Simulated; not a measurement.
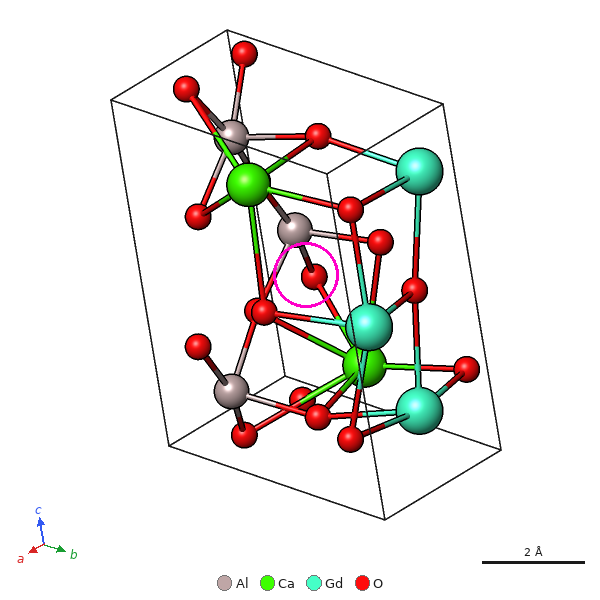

An orthographic ball-and-stick view of the structure, slightly off an axis. Thin lines show the supercell, with boundary atoms drawn in all their periodic places. The host is CaGdAlO$_{4}$, in a cell of 21 sites, and the cell is neutral. A ring marks the defect's site.

**What defect is present?**

A calcium vacancy. Around the empty site lie seven O at about 2.4 to 2.6 Å.

The atoms were relaxed in the host's cell with DFT PBE, scalar-relativistic, plane waves, PAW.

Timing: the PBE relaxation behind this (20 atoms in its input) took 42 s of wall time on 8 threads of Arm Neoverse V1, with a peak memory of 1.2 GiB. The machine was shared, and the program was a development build.
